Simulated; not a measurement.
A series of calculations on ScAl₃

### Vibrations

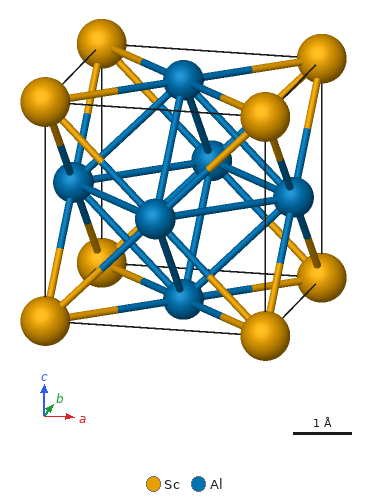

Normal modes of solid ScAl$_{3}$ relaxed at 11 GPa, space group Pm-3m (No. 221), at the zone centre. The picture is a ball-and-stick view of the cell of the calculation, seen slightly off an axis.

Method: DFT PBEsol, scalar-relativistic, plane waves, PAW.

Input
```yaml
crystal:
  lattice:
    - [3.9414167322, 0.0, 0.0]
    - [0.0, 3.9414167322, 0.0]
    - [0.0, 0.0, 3.9414167322]
  atoms:
    - { symbol: Sc, position: [0.0, 0.0, 0.0] }
    - { symbol: Al, position: [0.5, 0.0, 0.5] }
    - { symbol: Al, position: [0.0, 0.5, 0.5] }
    - { symbol: Al, position: [0.5, 0.5, 0.0] }
basis:
  ecutwfc: 420
kpoints:
  mp_grid: { grid: [10, 10, 10] }
hamiltonian:
  xc: pbesol
scf:
  occupations: { method: fermi_dirac, width: 0.15 }
output:
  eigenvalues: true
phonons:
  method: dfpt
  eigenvectors: true
```

Command:
```bash
dft run input.yaml --threads 1 --pin off --max-ram 3072MiB --backend cpu --events-out ev --progress --plain --runs-dir out
```

The frequencies depend somewhat on the k-mesh and the smearing.

**Give the spectrum at this point.**

The calculation's cell holds 4 atoms, so there are 9 optical modes, in 3 levels. The optical modes span 2T₁u + T₂u. No level is unstable.

| level | symmetry | frequency (cm⁻¹) | activity |
| --- | --- | --- | --- |
| 1 | T₁u | 282 | infrared-active |
| 2 | T₂u | 299 | silent |
| 3 | T₁u | 391 | infrared-active |

In this calculation the crystal has no gap, so free carriers would screen its infrared response.

The displacement patterns (one member of each degenerate set):

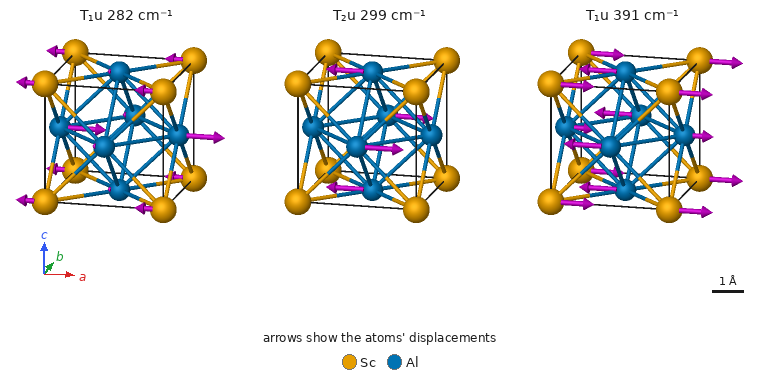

### One mode

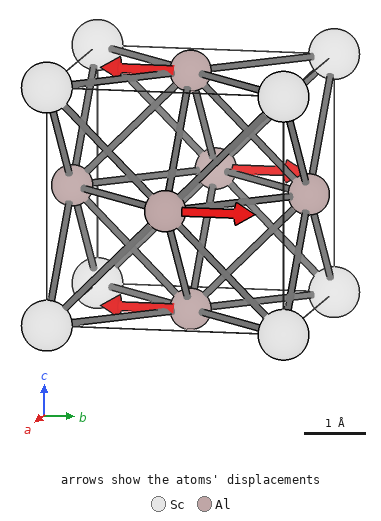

One vibrational mode of solid ScAl3 relaxed at 5 GPa at the zone centre. The red arrows give the relative displacements of the atoms. Style: ball-and-stick. Shown: the cell of the calculation, slightly off an axis.

The calculation used DFT PBEsol, scalar-relativistic, plane waves, PAW.

Input
```yaml
crystal:
  lattice:
    - [4.0067884651, 0.0, 0.0]
    - [0.0, 4.0067884651, 0.0]
    - [0.0, 0.0, 4.0067884651]
  atoms:
    - { symbol: Sc, position: [0.0, 0.0, 0.0] }
    - { symbol: Al, position: [0.5, 0.0, 0.5] }
    - { symbol: Al, position: [0.0, 0.5, 0.5] }
    - { symbol: Al, position: [0.5, 0.5, 0.0] }
basis:
  ecutwfc: 420
kpoints:
  mp_grid: { grid: [10, 10, 10] }
hamiltonian:
  xc: pbesol
scf:
  occupations: { method: fermi_dirac, width: 0.15 }
output:
  eigenvalues: true
phonons:
  method: dfpt
  eigenvectors: true
```

Command:
```bash
dft run input.yaml --threads 1 --pin off --max-ram 3072MiB --backend cpu --events-out ev --progress --plain --runs-dir out
```

The frequencies depend somewhat on the k-mesh and the smearing.

> Describe the mode and give its frequency.

This is the T₂u mode (triply degenerate; one member of the set is drawn) at 279 cm⁻¹, optical level 2 of 3, counted from below, silent by symmetry (neither infrared- nor Raman-active). The Sc atoms stay at rest; atoms of one kind move against one another, with no net shift of their sublattice.

### Softest mode

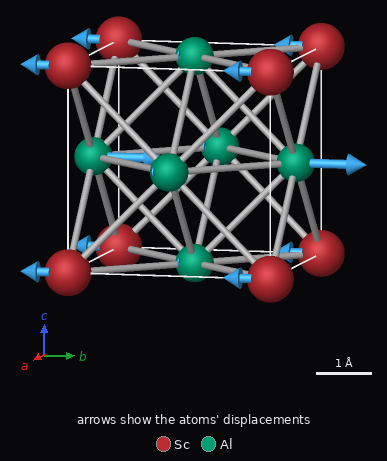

The lowest optical mode of a crystal of ScAl3 relaxed at 22 GPa, space group Pm-3m (No. 221), at the zone centre. The blue arrows give the relative displacements of the atoms. The picture is a ball-and-stick view of the cell of the calculation, seen slightly off an axis.

Theory: DFT PBEsol, scalar-relativistic, plane waves, PAW.

The input:
```yaml
crystal:
  lattice:
    - [3.847278898, 0.0, 0.0]
    - [0.0, 3.847278898, 0.0]
    - [0.0, 0.0, 3.847278898]
  atoms:
    - { symbol: Sc, position: [0.0, 0.0, 0.0] }
    - { symbol: Al, position: [0.5, 0.0, 0.5] }
    - { symbol: Al, position: [0.0, 0.5, 0.5] }
    - { symbol: Al, position: [0.5, 0.5, 0.0] }
basis:
  ecutwfc: 420
kpoints:
  mp_grid: { grid: [12, 12, 12] }
hamiltonian:
  xc: pbesol
scf:
  occupations: { method: fermi_dirac, width: 0.15 }
output:
  eigenvalues: true
phonons:
  method: dfpt
  eigenvectors: true
```

Command:
```bash
dft run input.yaml --threads 1 --pin off --max-ram 3072MiB --backend cpu --events-out ev --progress --plain --runs-dir out
```

The frequencies depend somewhat on the k-mesh and the smearing.

Q: Is the structure stable against all modes at this point?

A: Yes: this softest mode has a real frequency, and so have all others here. That speaks for this wave vector alone: the rest of the zone isn't judged here. This is the T₁u mode (triply degenerate; one member of the set is drawn) at 313 cm⁻¹, the lowest optical level, infrared-active by symmetry. All motion is along b; the kinetic energy is shared as Al 68 %, Sc 32 %. In this calculation the crystal has no gap, so free carriers would screen its infrared response.

Run times: 3 timed runs behind this (PBEsol phonon) took 68 s to 1.8 min of wall time each, on one thread of Intel Xeon Platinum 8259CL (Skylake/Cascade Lake). The hosts were shared with other jobs. The program was a development build.
